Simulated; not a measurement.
# Calculations on ZrN

## 1. Vibrations

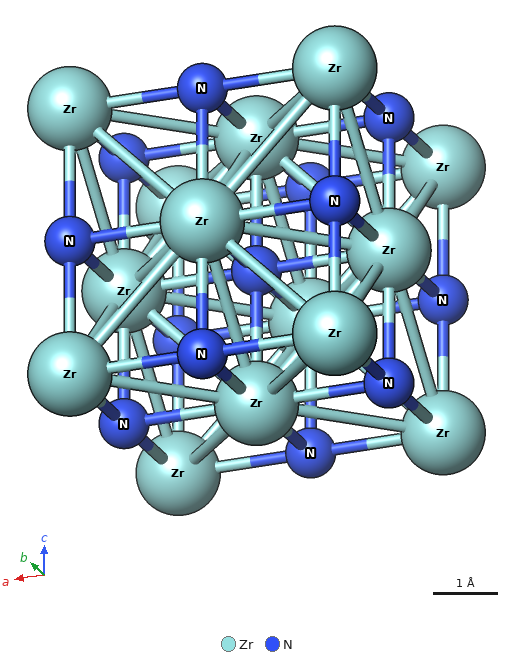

Lattice vibrations of solid ZrN relaxed at 16 GPa, space group Fm-3m (No. 225), at the zone centre. Style: ball-and-stick. Shown: the conventional cell (4 times the calculation's cell), from a free direction. Lengths and directions refer to the drawn axes.

These are results of DFT PBE, scalar-relativistic, plane waves, PAW, not measurements. Set-up: plane-wave cutoff 420 eV; k-point mesh 16 × 16 × 16; occupations fermi dirac; smearing width 0.15 eV; target pressure 16 GPa; no spin polarisation.

The frequencies depend somewhat on the k-mesh and the smearing.

List the optical modes.

The calculation's cell holds 2 atoms, so there are 3 optical modes, in 1 level. The optical modes span T₁u. No level is unstable.

| level | symmetry | frequency (cm⁻¹) | activity |
| --- | --- | --- | --- |
| 1 | T₁u | 530 | infrared-active |

In this calculation the crystal has no gap, so free carriers would screen its infrared response.

The displacement patterns (one member of each degenerate set):

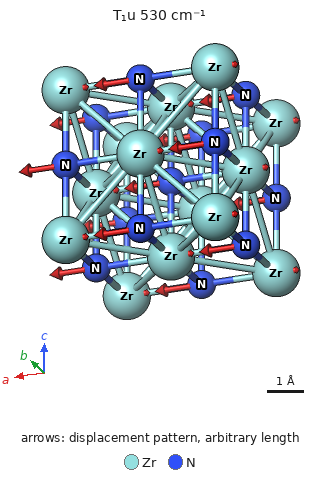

## 2. One mode

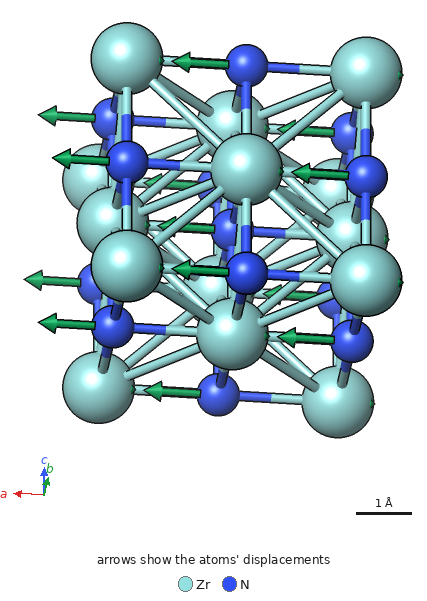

One vibrational mode of crystalline ZrN relaxed at 30 GPa at the zone centre. The green arrows give the relative displacements of the atoms. The picture is a ball-and-stick view of the conventional cell (4 times the calculation's cell), seen from a free direction. Lengths and directions refer to the drawn axes.

These are results of DFT PBE, scalar-relativistic, plane waves, PAW, not measurements.

Input
```yaml
crystal:
  lattice:
    - [0.0, 2.2241494395, 2.2241494395]
    - [2.2241494395, 0.0, 2.2241494395]
    - [2.2241494395, 2.2241494395, 0.0]
  atoms:
    - { symbol: Zr, position: [0.0, 0.0, 0.0] }
    - { symbol: "N", position: [0.5, 0.5, 0.5] }
basis:
  ecutwfc: 420
kpoints:
  mp_grid: { grid: [16, 16, 16] }
hamiltonian:
  xc: pbe
scf:
  occupations: { method: fermi_dirac, width: 0.15 }
output:
  eigenvalues: true
phonons:
  method: dfpt
  eigenvectors: true
```

Run as
```bash
dft run input.yaml --threads 1 --pin off --max-ram 3072MiB --backend cpu --events-out ev --progress --plain --runs-dir out
```

The frequencies depend somewhat on the k-mesh and the smearing.

**Give the symmetry, activity and frequency of this mode.**

This is the T₁u mode (triply degenerate; one member of the set is drawn) at 571 cm⁻¹, the only optical level, infrared-active by symmetry. The N sublattice moves against the Zr sublattice, along a; it stretches short N–Zr bonds (2.22 Å); the kinetic energy is shared as N 87 %, Zr 13 %. In this calculation the crystal has no gap, so free carriers would screen its infrared response.

## 3. Softest mode

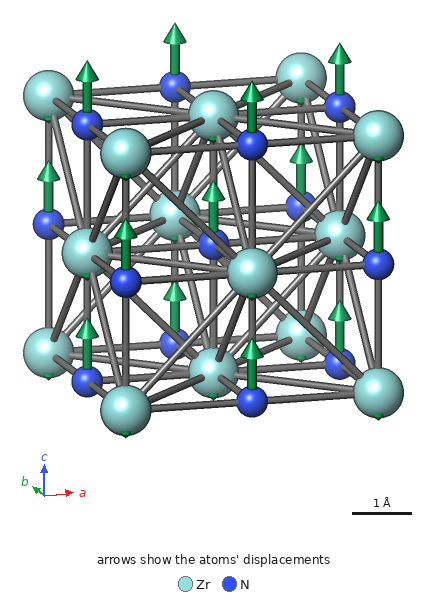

The lowest optical mode of solid ZrN relaxed at 6 GPa, space group Fm-3m (No. 225), at the zone centre. The green arrows are the displacements of the atoms (eigenvector over the root of the mass), of arbitrary overall length and sign. Style: ball-and-stick. Shown: the conventional cell (4 times the calculation's cell), slightly off an axis. Lengths and directions refer to the drawn axes.

Computed with an electronic-structure code, DFT PBEsol, scalar-relativistic, plane waves, PAW.

Input file:
```yaml
crystal:
  lattice:
    - [0.0, 2.2603986039, 2.2603986039]
    - [2.2603986039, 0.0, 2.2603986039]
    - [2.2603986039, 2.2603986039, 0.0]
  atoms:
    - { symbol: Zr, position: [0.0, 0.0, 0.0] }
    - { symbol: "N", position: [0.5, 0.5, 0.5] }
basis:
  ecutwfc: 420
kpoints:
  mp_grid: { grid: [16, 16, 16] }
hamiltonian:
  xc: pbesol
scf:
  occupations: { method: fermi_dirac, width: 0.15 }
output:
  eigenvalues: true
phonons:
  method: dfpt
  eigenvectors: true
```

Run as
```bash
dft run input.yaml --threads 1 --pin off --max-ram 3072MiB --backend cpu --events-out ev --progress --plain --runs-dir out
```

The frequencies depend somewhat on the k-mesh and the smearing.

Q: Is the structure stable against all modes at this point?

A: Yes: this softest mode has a real frequency, and so have all others here. That speaks for this wave vector alone: the rest of the zone isn't judged here. This is the T₁u mode (triply degenerate; one member of the set is drawn) at 520 cm⁻¹, the only optical level, infrared-active by symmetry. The N sublattice moves against the Zr sublattice, along c; it stretches short N–Zr bonds (2.26 Å); the kinetic energy is shared as N 87 %, Zr 13 %. In this calculation the crystal has no gap, so free carriers would screen its infrared response.

Wall times: PBEsol phonon run, 11 s; PBE phonon run (2 runs), 12 to 20 s each. They ran on one thread of AMD EPYC 9R45 (Zen 5) or Intel Xeon Platinum 8488C (Sapphire Rapids). Each time covers all that its run computed. The hosts were shared, and the program was a development build.
